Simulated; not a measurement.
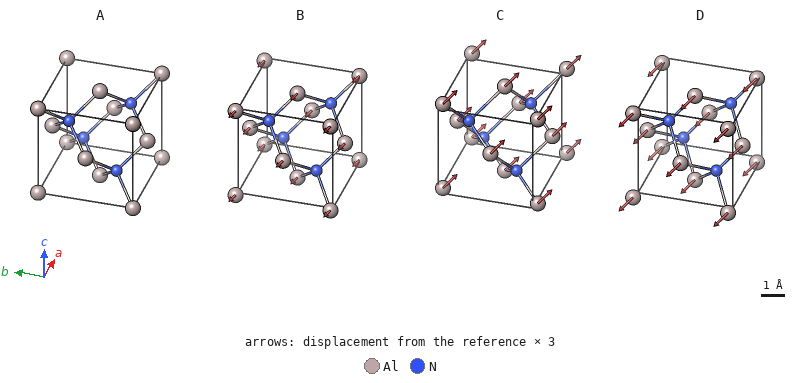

Energy scan for crystalline AlN (F-43m), in which the whole Al sublattice is shifted rigidly, towards the nearest copy of atom 2 (N) at 1.891 Å, all else fixed. A ball-and-stick model of the conventional cell (4 times the calculation's cell), seen from a free direction. Red arrows: displacements from the reference. Lengths and directions refer to the drawn axes.

Computed with an electronic-structure code, DFT LDA, scalar-relativistic, plane waves, PAW. Set-up: plane-wave cutoff 420 eV; k-point mesh 10 × 10 × 10; occupations gaussian; smearing width 0.05 eV; no spin polarisation. Energies (free energies at the smearing named) are counted from the cell as listed in its source, which wasn't relaxed.

Question: Order these geometries by energy, lowest first.

Answer: Lowest first: A (the displacement 0.00 Å, 0 meV/cell), B (the displacement 0.15 Å, 204 meV/cell), C (the displacement −0.30 Å, 392 meV/cell), D (the displacement 0.30 Å, 1054 meV/cell). Over the whole scan: of the computed points the lowest is at the displacement 0.00 Å, 0 meV/cell. A fit over the points gives a curvature at zero of about 15 eV/Å² per cell. The well is lopsided: at ±0.3000 Å the energy is 2.7 times higher on the positive side. At the highest point the shortest interatomic distance is 1.59 Å, against 1.89 Å in the reference. The distortion takes the space group from F-43m to R3m.

Timing: 10 of the runs behind this (LDA single point; inputs of 2 atoms) needed 1.3 to 2.7 s of wall time each (median 1.9 s), on one thread of Arm Neoverse V2. Launch command: `dft run input.yaml --threads 1 --pin off --max-ram 2560MiB --backend cpu --events-out ev --progress --plain --runs-dir out`. The hosts were shared, and the program was a development build.
